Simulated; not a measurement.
Single-point calculation, with input and output: NbIr

System: NbIr (P4/mmm, 2 atoms in the cell).
Method: DFT, PBE, PAW with the program's default frozen-core files, scalar-relativistic, PAW set soft_1, spin-polarised.

The structure derives from an entry of the Crystallography Open Database. It belongs to a series of runs on one base structure; here: field of 1000 T on the spins, PAW files. Figures and captions count atoms from 1; the log counts them from 0 in places.

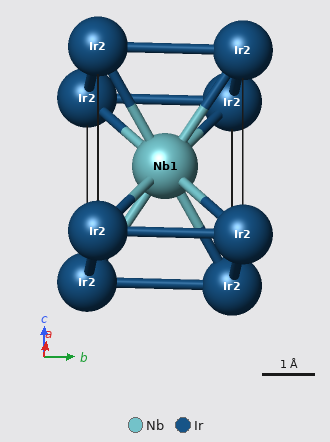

*The structure as given in the input (ball-and-stick view of the cell of the calculation, seen at an oblique angle; atoms are numbered from 1 in the order of the input).*

Near neighbours in the crystal (not all of them lie inside the picture): Nb has 8 Ir at 2.79 Å and 4 Nb at 2.85 Å; Ir has 4 Ir at 2.85 Å and 8 Nb at 2.79 Å.

Input:
```yaml
crystal:
  lattice:
    - [2.850347435, 0.0, 0.0]
    - [0.0, 2.850347435, 0.0]
    - [0.0, 0.0, 3.861]
  atoms:
    - { symbol: Nb, position: [0.5, 0.5, 0.5], spin: 0.05 }
    - { symbol: Ir, position: [0.0, 0.0, 0.0], spin: 0.05 }
magnetization:
  spin_polarized: true
  magnetic_field: 1000
kpoints:
  mp_grid: { grid: [10, 10, 8] }
scf:
  occupations: { method: fermi_dirac, width: 0.08 }
  convergence: { dr2_threshold: 1.0e-10 }
  lower_state_search: "off"
hamiltonian:
  xc: pbe
  pseudopotentials: { kind: paw, paw: { folder: soft_1 } }
output:
  forces: true
  stress: true
  eigenvalues: true
  write_density: true
  write_potential: true
  elf: true
  volumetric_format: npy
```

Machine: 1 thread of Intel Xeon @ 2.50GHz (Skylake/Cascade Lake), 256 GiB of memory available, shared host.

Launch command:
```bash
dft run input.yaml --threads 1 --pin off --max-ram 3072MiB --backend cpu --events-out ev --progress --plain --runs-dir out
```

What the program printed:
```
Engine: dft, x86_64-unknown-linux-gnu
Pseudopotentials: kind: paw
Pseudopotential: Nb, paw, valence charge 13, recommended cutoff 420 eV (normal), [file]
Pseudopotential: Ir, paw, valence charge 17, recommended cutoff 420 eV (normal), [file]
Functional definition: PBE
  parameter kappa = 0.804
  parameter beta = 0.06672455060314922
  exchange = pbe_x(kappa = kappa, mu = beta*pi^2/3)
  correlation = pbe_c(beta = beta)
Crystal: 2 atoms, lattice volume = 31.369 Å³
Basis set: ecut = 420 eV, 625 PW (Γ), exchange–correlation on 40×40×54 points (8 copies of the dense FFT grid, shifted against one another)
Bands: 20, of which v1, the nominal top of the filled ones, is band 15 counted from 1 (14 counted from 0)
Symmetry: 16 space group operations
Space group: P4/mmm (ITA 123), of the structure as read, at distance tolerance 3.2e-5 Å
Magnetic group: BNS 123.339 (UNI 999), of the structure as read, at distance tolerance 3.2e-5 Å
k-points: 105 of 800
Non-local potential: Nb, projectors of the file, l = 0: 3, l = 1: 2, l = 2: 2, l = 3: 1
Non-local potential: Ir, projectors of the file, l = 0: 3, l = 1: 2, l = 2: 2, l = 3: 1
PAW form: soft (Blöchl's): semilocal exchange-correlation on the pseudo side does not see the compensation charge
PAW one-centre angular grid: Nb, 590 points (default); XC on 64 Gauss nodes
PAW one-centre angular grid: Ir, 590 points (default); XC on 64 Gauss nodes
Initial density: superposition of atomic densities (chi_scale 0.1, normalization cell)
Starting moments: Σ|m| = 0.1 μB on 2 of 2 sites
Magnetic field: 1000 T along the axis of the moments, on the spin alone (57.8838 meV per μB along it)
Initial wavefunctions: pseudopotential atomic-orbital guess
Functional: x = pbe(κ = 0.804, μ = 0.2195149727645171), c = pbe(β = 0.06672455060314922)
SCF iter   1: F=—  HF=-16491.531554 eV  |F-HF|=—  |Δ(HF+E_count)|=         —  Δρ=4.88e-2 (↑4.87e-2 ↓4.88e-2)  dr2=5.64e0  dr2_m=9.20e-4  M=0.095 μB ∫|m|=0.095 μB  β_m=0.30  ethr=3.10e-3  ⟨swp⟩=4.2  Hψ=16480  notcnv=0
preconditioner: auto → none  [metal: Δε(μ)=0.016 eV  Ē_g=7.406 eV  σ=0.080 eV  W_gap=0.05  n_scr=6 (ndim 8)  ℏωp=24.8 eV  f_vac=0.000  D(μ)=1.34/eV (n_scr^D=14)  sad-step TF]
SCF iter   2: F=—  HF=-16490.718504 eV  |F-HF|=—  |Δ(HF+E_count)|=   8.13e-1  Δρ=3.20e-2 (↑3.20e-2 ↓3.17e-2)  dr2=1.90e0  dr2_m=3.37e-4  M=0.111 μB ∫|m|=0.111 μB  β_m=0.30  ethr=3.10e-3  ⟨swp⟩=2.0  Hψ=6870  notcnv=0  defer=11
SCF iter   3: F=—  HF=-16490.239288 eV  |F-HF|=—  |Δ(HF+E_count)|=   4.79e-1  Δρ=1.04e-2 (↑1.04e-2 ↓1.04e-2)  dr2=1.05e-1  dr2_m=1.14e-4  M=0.125 μB ∫|m|=0.125 μB  β_m=1.00  ethr=3.10e-3  ⟨swp⟩=2.4  Hψ=7307  notcnv=0  defer=11
SCF iter   4: F=—  HF=-16490.223897 eV  |F-HF|=—  |Δ(HF+E_count)|=   1.54e-2  Δρ=4.26e-3 (↑4.25e-3 ↓4.26e-3)  dr2=8.88e-3  dr2_m=6.67e-6  M=0.131 μB ∫|m|=0.131 μB  β_m=1.00  ethr=3.51e-4  ⟨swp⟩=2.7  Hψ=7924  notcnv=0  defer=11
SCF iter   5: F=—  HF=-16490.228965 eV  |F-HF|=—  |Δ(HF+E_count)|=   5.07e-3  Δρ=4.85e-4 (↑4.85e-4 ↓4.61e-4)  dr2=1.55e-4  dr2_m=6.35e-7  M=0.133 μB ∫|m|=0.133 μB  β_m=0.30  ethr=2.96e-5  ⟨swp⟩=2.0  Hψ=4821  notcnv=0  defer=11
Mixer restart at iter 5: flushing history
spin-set hold released at iteration 5 (site moments contracting): the magnetisation degrees of freedom join the quasi-Newton model from the next iteration; the mixer history was flushed
SCF iter   6: F=—  HF=-16490.229088 eV  |F-HF|=—  |Δ(HF+E_count)|=   1.23e-4  Δρ=3.61e-4 (↑3.43e-4 ↓3.61e-4)  dr2=9.62e-5  dr2_m=5.46e-7  M=0.133 μB ∫|m|=0.133 μB  β_m=0.35  ethr=5.16e-7  ⟨swp⟩=2.2  Hψ=6041  notcnv=0  defer=11
SCF iter   7: F=—  HF=-16490.229158 eV  |F-HF|=—  |Δ(HF+E_count)|=   7.02e-5  Δρ=3.23e-4 (↑3.23e-4 ↓2.96e-4)  dr2=1.72e-4  dr2_m=2.68e-7  M=0.134 μB ∫|m|=0.134 μB  β_m=0.35  ethr=3.21e-7  ⟨swp⟩=2.0  Hψ=5671  notcnv=0  defer=11
SCF iter   8: F=—  HF=-16490.229195 eV  |F-HF|=—  |Δ(HF+E_count)|=   3.70e-5  Δρ=4.70e-5 (↑4.70e-5 ↓4.30e-5)  dr2=1.32e-6  dr2_m=8.96e-8  M=0.134 μB ∫|m|=0.134 μB  β_m=0.52  ethr=3.21e-7  ⟨swp⟩=1.7  Hψ=5483  notcnv=0  defer=11
SCF iter   9: F=—  HF=-16490.229194 eV  |F-HF|=—  |Δ(HF+E_count)|=   6.62e-7  Δρ=1.21e-5 (↑1.21e-5 ↓1.20e-5)  dr2=3.47e-8  dr2_m=2.49e-8  M=0.134 μB ∫|m|=0.134 μB  β_m=0.57  ethr=4.41e-9  ⟨swp⟩=2.0  Hψ=7238  notcnv=0  defer=11
SCF iter  10: F=—  HF=-16490.229194 eV  |F-HF|=—  |Δ(HF+E_count)|=   2.98e-8  Δρ=6.56e-6 (↑5.80e-6 ↓6.56e-6)  dr2=3.23e-9  dr2_m=9.77e-9  M=0.134 μB ∫|m|=0.134 μB  β_m=0.71  ethr=1.16e-10  ⟨swp⟩=2.1  Hψ=6377  notcnv=0  defer=11
SCF iter  11: F=—  HF=-16490.229194 eV  |F-HF|=—  |Δ(HF+E_count)|=   1.18e-8  Δρ=2.76e-6 (↑2.46e-6 ↓2.76e-6)  dr2=4.47e-10  dr2_m=1.82e-9  M=0.134 μB ∫|m|=0.134 μB  β_m=0.85  ethr=1.08e-11  ⟨swp⟩=2.0  Hψ=7338  notcnv=0  defer=11
iter 12 did not close the SCF: its close was put off for a magnetic moment that had not settled (scf_convergence_deferred on its scf_iter line)
SCF iter  12: F=-16490.229194 eV  HF=-16490.229194 eV  |F-HF|=7.28e-12  |Δ(HF+E_count)|=   2.86e-9  Δρ=3.29e-7 (↑2.72e-7 ↓3.29e-7)  dr2=2.29e-11  dr2_m=1.77e-11  M=0.134 μB ∫|m|=0.134 μB  β_m=0.88  ethr=1.00e-12  ⟨swp⟩=6.2  Hψ=18369  notcnv=0
SCF iter  13: F=-16490.229194 eV  HF=-16490.229194 eV  |F-HF|=3.64e-12  |Δ(HF+E_count)|=  2.18e-11  Δρ=7.28e-8 (↑6.67e-8 ↓7.28e-8)  dr2=3.05e-12  dr2_m=3.18e-13  M=0.134 μB ∫|m|=0.134 μB  ethr=1.00e-12  ⟨swp⟩=4.0  Hψ=16728  notcnv=0
the search or the solves at the SCF's close seem to have found levels that the self-consistency loop had missed (the run counts 1). By its estimate they hold under 1e-12 electrons; where the run keeps them, the occupations were computed again with them
SCF 1 converged in 13 iterations: F = -16490.229194 eV  dr2 = 3.05e-12
  greatest PAW one-centre occupation: 1.000 electrons in one spin orbital (limit 2), on the Ir atom at site 1 (counted from 0), in its partial waves of l = 0
```

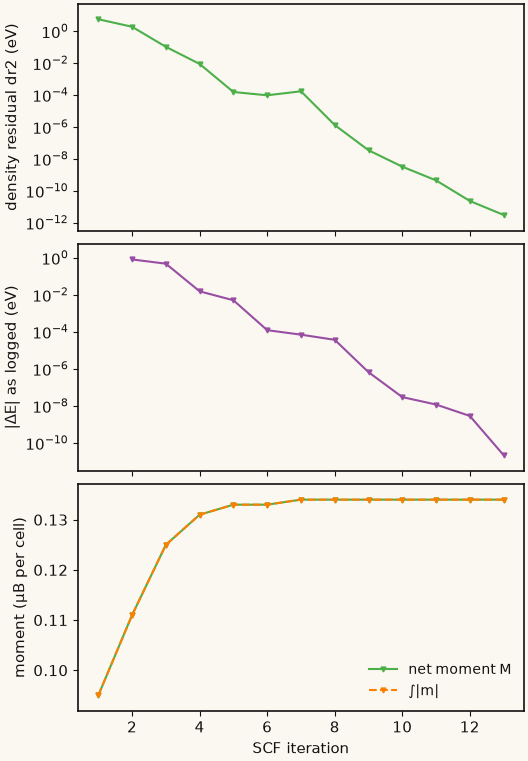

*Convergence of the self-consistent field: density residual dr2, size of the energy change and magnetic moment against the SCF iteration.*

The residual falls almost steadily, with no more than small rises. The net moment stays at 0.1 μB per cell.

```
SCF converged after 13 iterations
Magnetization: 0.1343 μB (15.0671 up, 14.9329 down)
Absolute magnetization: 0.1343 μB (∫|ρ↑−ρ↓|, with the PAW one-centre terms)
Spin contamination: 0.0001 ħ² per cell (⟨S²⟩ above its minimum at these occupations)
Per-site moments (μB) at R_I (Å): [(0.06053562872753487, 1.151242384245639), (0.038143657861427024, 1.151242384245639)]
Free energy (F): -16490.229194 eV
Harris-Foulkes:  -16490.229194 eV  (|F-HF|=3.64e-12)
Internal energy: -16490.195562 eV  (E = F + TS)
E sigma→0 (E₀):  -16490.212378 eV
Entropy (-TS):   -0.033633 eV (-16.816 meV/atom)
Fermi energy:    21.832382 eV
--- Per-component energies (eV) ---
  E_band       = -160.384263
  E_kinetic    = 914.964586
  E_local      = -1842.573156  (includes V_loc(G=0)·N_el)
  E_nonlocal   = 283.453547
  E_hartree    = 670.473050
  E_xc         = -397.366264
  E_vxc        = -459.189626  (∫ρ·V_xc dr)
  E_paw        = -12347.047840  (= ΣΔE_a)
  E_vpaw       = -397.978376  (= ΣTr[D̂ρ^β])
  E_aug_tail   = 0.000399  (compensation charges beyond the density's cutoff)
  E_zeeman     = -0.007772  (= −μ_B·B·M)
  E_ewald      = -3772.092111
  E_smearing   = -0.033633  (= −TS)
  E_closure    = 0.000000  (closes the sum)
  Σ components = -16490.229194   (vs F -16490.229194, Δ=0.00e0)
--- Forces (eV/Å), atoms counted from 1 ---
  atom   1  Nb     0.00000000    -0.00000000     0.00000000
  atom   2  Ir     0.00000000     0.00000000     0.00000000
  max |Σ_I F_I| component: 2.52e-29 eV/Å
--- Stress (GPa, compression-positive) ---
        6.193713       0.000000       0.000000
        0.000000       6.193713       0.000000
        0.000000       0.000000       6.664761
  P = ⅓ Tr σ = 6.3507 GPa (63.507 kbar)
--- Band table (eV; the first three rows and the last of 210) ---
  k-point 0 ↑: bands = ["-70.2755", "-33.0948", "-27.1380", "-26.9711", "-26.9711", "-9.1920", "-8.6599", "-8.6599", "13.2683", "15.8438", "16.2611", "19.4979", "19.4979", "20.7831", "21.4788", "23.2610", "25.5894", "26.1880", "26.2393", "26.2393"]
  k-point 1 ↑: bands = ["-70.2755", "-33.0959", "-27.1357", "-26.9709", "-26.9709", "-9.2076", "-8.6611", "-8.6611", "13.4950", "15.9862", "16.3510", "19.5982", "19.5982", "20.5792", "21.5108", "22.9393", "24.9796", "25.7819", "25.7819", "26.1195"]
  k-point 2 ↑: bands = ["-70.2754", "-33.0988", "-27.1300", "-26.9706", "-26.9706", "-9.2452", "-8.6640", "-8.6640", "14.1213", "16.3743", "16.6012", "19.8766", "19.8766", "20.0697", "21.5916", "21.9274", "23.8668", "24.8183", "24.8183", "25.9524"]
  k-point 104 ↓: bands = ["-70.1193", "-32.7171", "-27.0616", "-27.0616", "-26.9488", "-9.3436", "-9.3436", "-8.8952", "17.2635", "18.2844", "18.4581", "18.4581", "19.7700", "19.7700", "20.6052", "23.3300", "24.4186", "27.8670", "28.6054", "32.2048"]
```

File v_z.tsv:
```
# z_ang	v_es[eV]	v_tot_up[eV]	v_tot_dn[eV]
# format = dft-planar-average/11
# xc	pbe
# density_cutoff_ev	1680
# datasets	Nb=:simpson_from_first_knot:soft	Ir=:simpson_from_first_knot:soft
# lattice	2.850347435	0.000000000	0.000000000
# lattice	0.000000000	2.850347435	0.000000000
# lattice	0.000000000	0.000000000	3.861000000
# sites	2
# site	41	1.425173718	1.425173718	1.930500000
# site	77	0.000000000	0.000000000	0.000000000
0.000000	2.922615e0	-1.249110e1	-1.247353e1
0.143000	3.560074e0	-1.172041e1	-1.170375e1
0.286000	5.387069e0	-9.489497e0	-9.474047e0
0.429000	8.143899e0	-6.077209e0	-6.060726e0
0.572000	1.143161e1	-1.975768e0	-1.953455e0
0.715000	1.461434e1	2.040903e0	2.072893e0
0.858000	1.679414e1	4.868836e0	4.909841e0
1.001000	1.707644e1	5.389220e0	5.438332e0
1.144000	1.545729e1	3.544792e0	3.601334e0
1.287000	1.267276e1	2.145172e-1	2.761624e-1
1.430000	9.441511e0	-3.664485e0	-3.599721e0
1.573000	6.392564e0	-7.291100e0	-7.224590e0
1.716000	4.025592e0	-1.006291e1	-9.995460e0
1.859000	2.727108e0	-1.155848e1	-1.149074e1
2.002000	2.727108e0	-1.155848e1	-1.149074e1
2.145000	4.025592e0	-1.006291e1	-9.995460e0
2.288000	6.392564e0	-7.291100e0	-7.224590e0
2.431000	9.441511e0	-3.664485e0	-3.599721e0
2.574000	1.267276e1	2.145172e-1	2.761624e-1
2.717000	1.545729e1	3.544792e0	3.601334e0
2.860000	1.707644e1	5.389220e0	5.438332e0
3.003000	1.679414e1	4.868836e0	4.909841e0
3.146000	1.461434e1	2.040903e0	2.072893e0
3.289000	1.143161e1	-1.975768e0	-1.953455e0
3.432000	8.143899e0	-6.077209e0	-6.060726e0
3.575000	5.387069e0	-9.489497e0	-9.474047e0
3.718000	3.560074e0	-1.172041e1	-1.170375e1
```

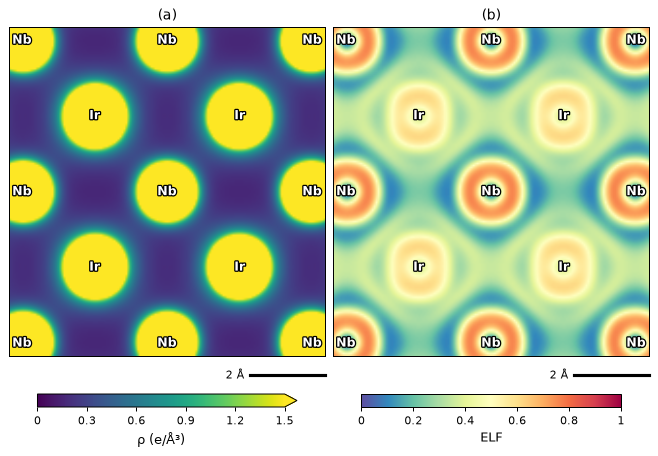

*(a) valence electron density; (b) electron localisation function on the (110) plane of the conventional cell.*

The section cuts through Nb and Ir sites. Nb–Ir (2.79 Å): ρ at the midpoint is about 0.36 e/Å³; the ELF is about 0.30 at the midpoint (no shared electron pair). Away from the nuclei the density in this plane falls to 0.16 e/Å³ at its lowest. The strong features right at Nb and Ir lie inside the PAW spheres (semicore, d or f shells) and say nothing about bonding. The fields are those of the smooth PAW valence density.

Summary:

- outcome: converged
- space group (tolerance 0.01 Å): P4/mmm (123)
- electrons treated: 30
- free energy: −16490.2292 eV
- Fermi energy: 21.832 eV
- net moment of the cell: 0.13 μB
- integrated absolute moment: 0.13 μB
- pressure: 6.35 GPa
- largest force (length of the vector): under 0.001 eV/Å
- wall time: 15 s
- peak memory: 0.41 GiB

Remarks:

Spin–orbit coupling is left out, which matters for Ir. The cell is under a pressure of 6.4 GPa at this level, so it is not at its equilibrium volume.
